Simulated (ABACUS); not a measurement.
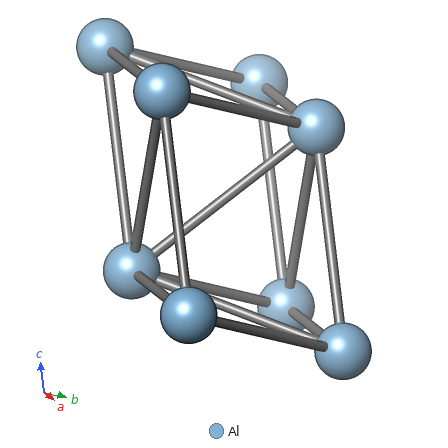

System: Al, space group P-1 (No. 2). The picture shows the conventional cell.

The given structure:
```
CELL_PARAMETERS angstrom
-0.02046 1.97065 2.04383
2.00266 0.00997 2.01341
2.05929 1.99687 -0.04667
ATOMIC_POSITIONS crystal
Al 0.00000 0.00000 0.00000
```

Method: DFT in plane waves or numerical atomic orbitals with pseudopotentials, no spin polarisation; energies at scaled volumes of the given cell, shape and fractions fixed, counted from the fit's minimum, third-order Birch-Murnaghan fit (ABACUS 3.10.1). Level: PBEsol.

k mesh 8×8×8; occupations Fermi–Dirac; smearing width 0.05 eV; potentials PseudoDojo NC SR 0.4.1 PBE standard; wave cutoff 1361 eV; density cutoff 5442 eV; program settings basis DZP.

Predict the energy and pressure against volume. The volume takes the values 15.57, 16.24, 16.90, 17.56 Å³/atom.

A third-order Birch–Murnaghan fit gives V0 = 16.40 Å³/atom, B0 = 85 GPa and B′ = 4.5. The energy is 12.21 meV/atom at volume 15.57 Å³/atom and 19.18 meV/atom at 17.56 Å³/atom; the lowest computed point is at volume 16.24 Å³/atom (0.45 meV/atom), and no other minimum shows. The pressure falls from 4.95 GPa at volume 15.57 Å³/atom to −4.97 GPa at 17.56 Å³/atom, and changes sign near 16.42 Å³/atom.

```json
{"volume (Å³/atom)": "15.57", "energy (meV/atom)": "12.21", "pressure (GPa)": "4.95"}
{"volume (Å³/atom)": "16.24", "energy (meV/atom)": "0.45", "pressure (GPa)": "0.88"}
{"volume (Å³/atom)": "16.90", "energy (meV/atom)": "3.78", "pressure (GPa)": "-2.37"}
{"volume (Å³/atom)": "17.56", "energy (meV/atom)": "19.18", "pressure (GPa)": "-4.97"}
```

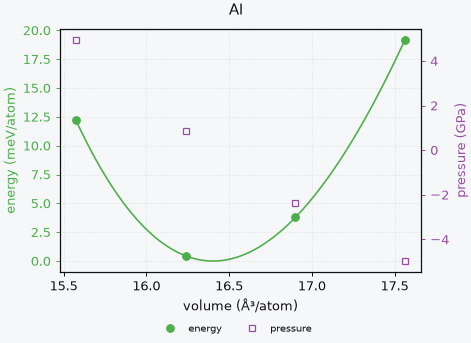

Note: coarse k mesh; home made orbitals; the atomic fractions, and in a volume scan the shape, are frozen while scaling, which makes layered, chain and framework solids too stiff.

Run times: 5 timed runs behind this (PBEsol equation of state) took 6 to 25 s of wall time each (median 6.2 s), on 4 MPI ranks of Intel Xeon Platinum 8375C (Ice Lake). Launch command: `OMP_NUM_THREADS=1 mpirun -np 4 abacus > log`. The hosts were shared with other jobs, which can slow a run.
